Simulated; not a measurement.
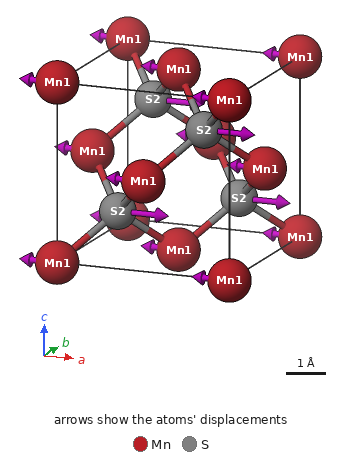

One vibrational mode of solid MnS at the zone centre. Displacements are drawn as purple arrows; their common scale and sign are arbitrary. A ball-and-stick model of the conventional cell (4 times the calculation's cell), seen slightly off an axis. Lengths and directions refer to the drawn axes.

Level of theory: DFT LDA, scalar-relativistic, plane waves, PAW.

Input file:
```yaml
crystal:
  lattice:
    - [0.0, 2.43448476, 2.43448476]
    - [2.43448476, 0.0, 2.43448476]
    - [2.43448476, 2.43448476, 0.0]
  atoms:
    - { symbol: Mn, position: [0.0, 0.0, 0.0] }
    - { symbol: S, position: [0.75, 0.75, 0.75] }
basis:
  ecutwfc: 420
kpoints:
  mp_grid: { grid: [14, 14, 14] }
hamiltonian:
  xc: lda
scf:
  occupations: { method: gaussian, width: 0.2 }
output:
  eigenvalues: true
phonons:
  method: dfpt
  eigenvectors: true
```

Launched with:
```bash
dft run input.yaml --threads 1 --pin off --max-ram 3072MiB --backend cpu --events-out ev --progress --plain --runs-dir out
```

The frequencies depend somewhat on the k-mesh and the smearing.

Describe the mode and give its frequency.

This is the T₂ mode (triply degenerate; one member of the set is drawn) at 463 cm⁻¹, the only optical level, infrared- and Raman-active by symmetry. The S sublattice moves against the Mn sublattice, along a; the kinetic energy is shared as S 63 %, Mn 37 %. In this calculation the crystal has no gap, so free carriers would screen its infrared response.

Limits of the set-up: an element that often carries a moment was run without spin polarisation.

Cost: a run of the LDA phonon calculation behind this took 36 s on one thread of Arm Neoverse V1, with a peak memory of 0.6 GiB. The host was shared, so the time is rough. The program was a development build.
